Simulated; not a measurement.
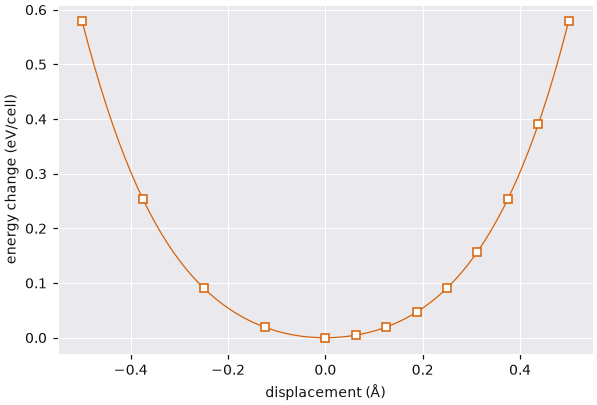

Plotted: energy change against displacement.

Computed with an electronic-structure code: all atoms of one element of a crystal moved along a line, all else fixed, by plane-wave density functional theory with PAW datasets, free energies less that of the undisturbed cell, pressure positive in compression; scalar-relativistic. Level: r2SCAN, no spin polarisation.

For which of these solids was it computed?
A. TlF, Fmmm (No. 69), 21.6 Å³/atom, moved element F, direction [0.0, 0.0, 1.0]
B. CaO, Fm-3m (No. 225), 14.7 Å³/atom, moved element Ca, direction [1.0, 0.0, 0.0]
C. TePt, R-3m (No. 166), 22.7 Å³/atom, moved element Te, direction [0.0, -0.64684, -0.76263]

B, CaO: energy change from 0.0000 eV/cell to 0.5797 eV/cell. The others give: TlF, energy change from −0.0245 eV/cell to 0.0000 eV/cell; TePt, energy change from 0.0000 eV/cell to 0.2808 eV/cell.

For CaO, limits of the calculation: reference crystal is not relaxed.

For TePt, limits of the calculation: reference crystal is not relaxed.

For TlF, limits of the calculation: reference crystal is not relaxed.

Time and hardware: 19 of the runs behind this (r2SCAN single point; inputs of 2 to 4 atoms) needed 2.9 s to 6.7 min of wall time each (median 9.9 s), on one thread of various Arm Neoverse and Intel Xeon processors. The hosts were shared, and the program was a development build.
